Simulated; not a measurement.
The coordinates of a crystal:

```
Lu Bi
1.0
     6.20393    0.00000    0.00000
     0.00000    6.20393    0.00000
     0.00000    0.00000    6.20393
Lu Bi
4 4
Cartesian
  3.1020 0.0000 0.0000
  3.1020 3.1020 3.1020
  0.0000 0.0000 3.1020
  0.0000 3.1020 0.0000
  0.0000 0.0000 0.0000
  0.0000 3.1020 3.1020
  3.1020 0.0000 3.1020
  3.1020 3.1020 0.0000
```

Say what kind of structure these coordinates give.

The compound is LuBi. The lattice is face-centred cubic and the space group Fm-3m (No. 225). It belongs to the family called rock salt (NaCl type). One cell contains 4 Lu, 4 Bi, 8 atoms in all. Each Lu has six Bi in an octahedral arrangement at 3.10 Å. Each Bi has six Lu in an octahedral arrangement at 3.10 Å. The bonds build a three-dimensional framework.

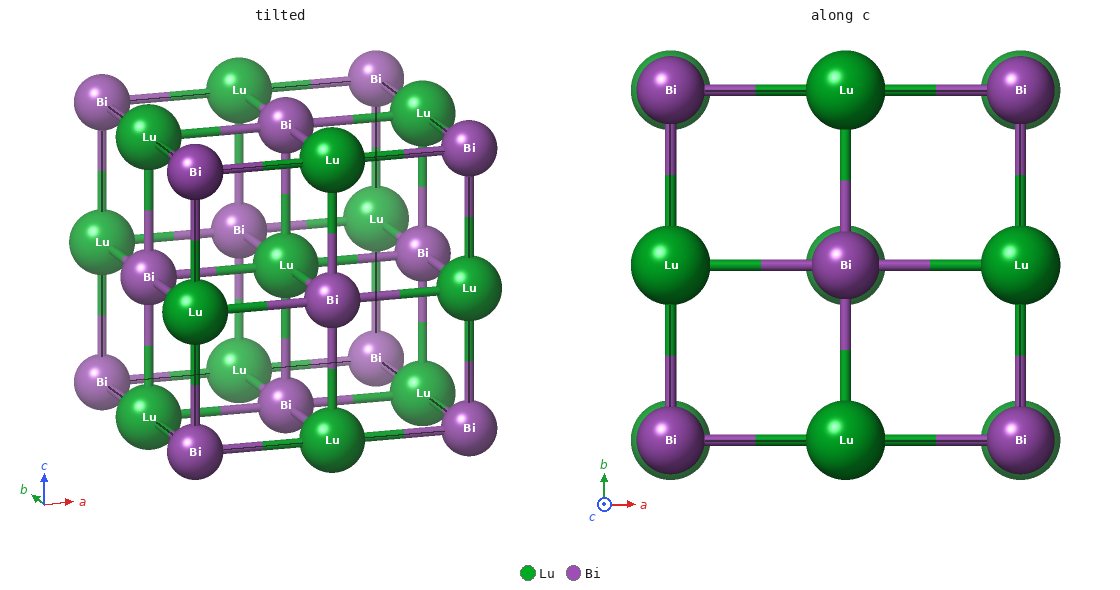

Ball-and-stick representation of a periodic structure, projected slightly off an axis and along the c axis. Lines trace the edges of the conventional unit cell.

The cell started as a structure listed in the Materials Project. Earlier steps of the study may have refined or changed the cell and positions. A calculation with the program used it as input.

At this level of theory the cell isn't at rest (stretched, at -4 GPa), so its distances can differ from those at equilibrium, the more so the softer the solid.

Timing: the run behind this (2 atoms in its input) needed 15 s on one thread of Arm Neoverse V2, with a peak memory of 0.44 GiB. Command: `dft run input.yaml --threads 1 --pin off --max-ram 2048MiB --backend cpu --events-out ev --progress --plain --runs-dir out`. The host was shared, and the program was a development build.
